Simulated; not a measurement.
## Electronic structure of Al16CuN16 (cell with a defect) in real space

The calculation's input:

```
crystal:
  lattice:
    - [4.4031742003, -4.4031742003, -4.4031742003]
    - [-4.4031742003, -4.4031742003, 4.4031742003]
    - [-4.4031742003, 4.4031742003, -4.4031742003]
  atoms:
    - { symbol: Al, position: [0.25, 0.25, 0.5] }
    - { symbol: Al, position: [0.25, 0.5, 0.25] }
    - { symbol: Al, position: [0.25, 0.75, 0.0] }
    - { symbol: Al, position: [0.0, 0.25, 0.75] }
    - { symbol: Al, position: [0.25, 0.0, 0.75] }
    - { symbol: Al, position: [0.0, 0.5, 0.5] }
    - { symbol: Al, position: [0.0, 0.75, 0.25] }
    - { symbol: Al, position: [0.75, 0.25, 0.0] }
    - { symbol: Al, position: [1.0, 1.0, 1.0] }
    - { symbol: Al, position: [0.75, 0.5, 0.75] }
    - { symbol: Al, position: [0.75, 0.75, 0.5] }
    - { symbol: Al, position: [0.5, 0.25, 0.25] }
    - { symbol: Al, position: [0.75, 0.0, 0.25] }
    - { symbol: Al, position: [0.5, 0.5, 0.0] }
    - { symbol: Al, position: [0.5, 0.75, 0.75] }
    - { symbol: Al, position: [0.5, 0.0, 0.5] }
    - { symbol: "N", position: [0.0, 0.25, 0.5] }
    - { symbol: "N", position: [0.0, 0.5, 0.25] }
    - { symbol: "N", position: [0.0, 0.75, 0.0] }
    - { symbol: "N", position: [0.75, 0.25, 0.75] }
    - { symbol: "N", position: [0.0, 0.0, 0.75] }
    - { symbol: "N", position: [0.75, 0.5, 0.5] }
    - { symbol: "N", position: [0.75, 0.75, 0.25] }
    - { symbol: "N", position: [0.5, 0.25, 0.0] }
    - { symbol: "N", position: [0.75, 0.0, 0.0] }
    - { symbol: "N", position: [0.5, 0.5, 0.75] }
    - { symbol: "N", position: [0.5, 0.75, 0.5] }
    - { symbol: "N", position: [0.25, 0.25, 0.25] }
    - { symbol: "N", position: [0.5, 0.0, 0.25] }
    - { symbol: "N", position: [0.25, 0.5, 0.0] }
    - { symbol: "N", position: [0.25, 0.75, 0.75] }
    - { symbol: "N", position: [0.25, 0.0, 0.5] }
    - { symbol: Cu, position: [0.7708499965, 0.766380759, 0.7633895905], spin: 1.0 }
basis:
  ecutwfc: 420
  xc_grid: 2
kpoints:
  mp_grid: { grid: [2, 2, 2], shift: [0.5, 0.5, 0.5] }
hamiltonian:
  xc: pbe
scf:
  occupations: { method: gaussian, width: 0.02 }
output:
  forces: true
  stress: false
  eigenvalues: true
  populations: true
  write_density: true
  write_potential: true
  elf: true
  volumetric_format: npy
magnetization:
  spin_polarized: true
relax:
  adjacent_minimum: "off"
  f_tol: 0.02
  max_steps: 60
```

Command:

```sh
dft run input.yaml --threads 4 --pin off --max-ram 10240MiB --backend cpu --events-out ev --progress --plain --runs-dir out
```

The fields are those of the run's last geometry, not of the input's.

Spin-polarised.

Method: DFT PBE, scalar-relativistic, plane waves, PAW.

The density is the valence pseudo-density of a PAW calculation; it isn't the true density close to the nuclei.

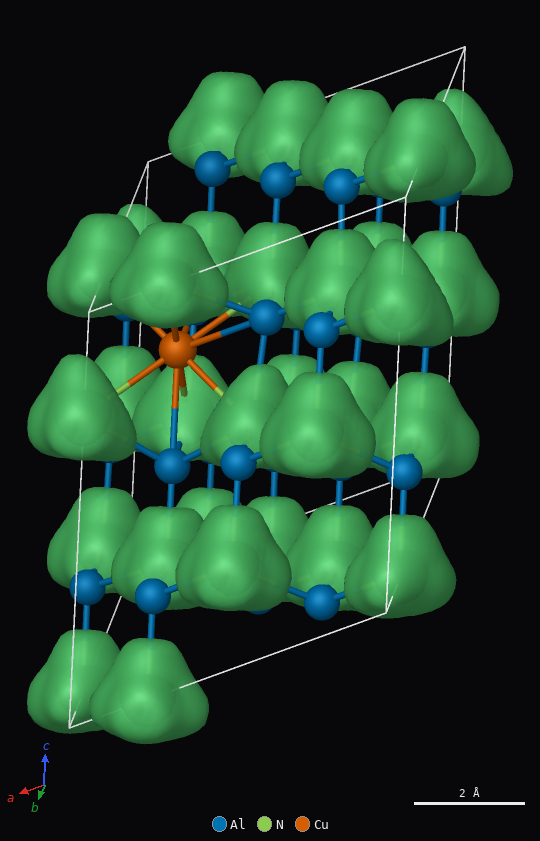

Figure 1. Isosurface of the electron localisation function at 0.75 (green), seen at an oblique angle. Core shells and regions of very low density are left out. Sticks mark near contacts.

Q: Describe the localisation domains.

A: The ELF exceeds this value in 16 regions on N in which the atom's valence shell and bonds are merged, counted in one cell of 33 atoms. Regions shared between cells count once. Profiles from the grid: Al–N (1.80 Å): the ELF peaks at about 0.85 between the atoms. Al–Cu (2.13 Å): the ELF is about 0.35 at the midpoint.

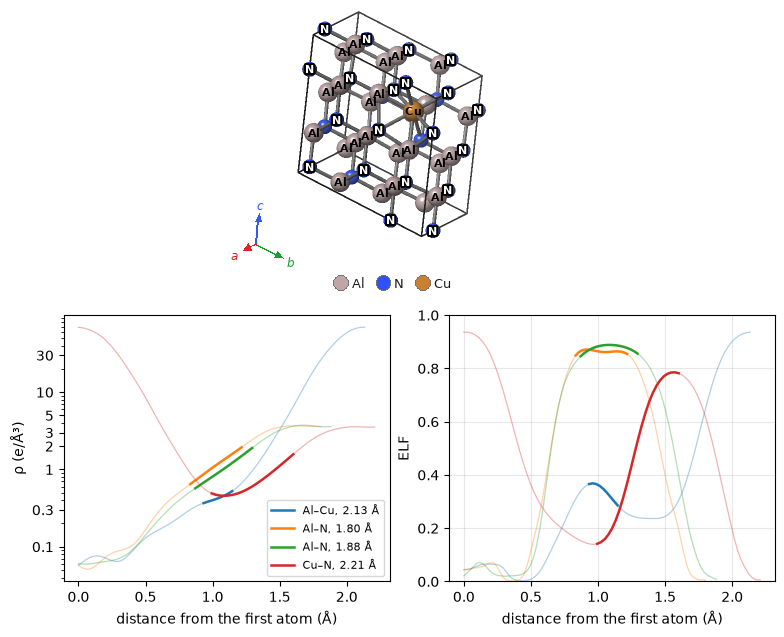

Figure 2. Valence electron density and ELF along straight lines between neighbouring atoms. Thin, pale parts lie inside the atomic spheres. The structure is drawn too.

Q: Compare the contacts.

A: Al–Cu (2.13 Å): ρ is about 0.44 e/Å³ halfway; the ELF is about 0.35 at the midpoint.
Al–N (1.80 Å): ρ at the midpoint is about 0.79 e/Å³; the ELF peaks at about 0.85 between the atoms.
Al–N (1.88 Å): the density is about 0.69 e/Å³ at the midpoint; the ELF peaks at about 0.90 between the atoms.
Cu–N (2.21 Å): the density is about 0.46 e/Å³ at the midpoint; the ELF peaks at about 0.80 in the valence shell of N, 0.6 Å from its nucleus, and is about 0.20 at the midpoint.

Q: Does the calculation give a band gap?

A: It has no gap at the Fermi level at this level of theory.

The PBE relaxation behind this (33 atoms in its input) needed 30 s on 4 threads of AMD EPYC 9R45 (Zen 5), with a peak memory of 1.2 GiB. The host was shared, so the time is rough. The program was a development build.
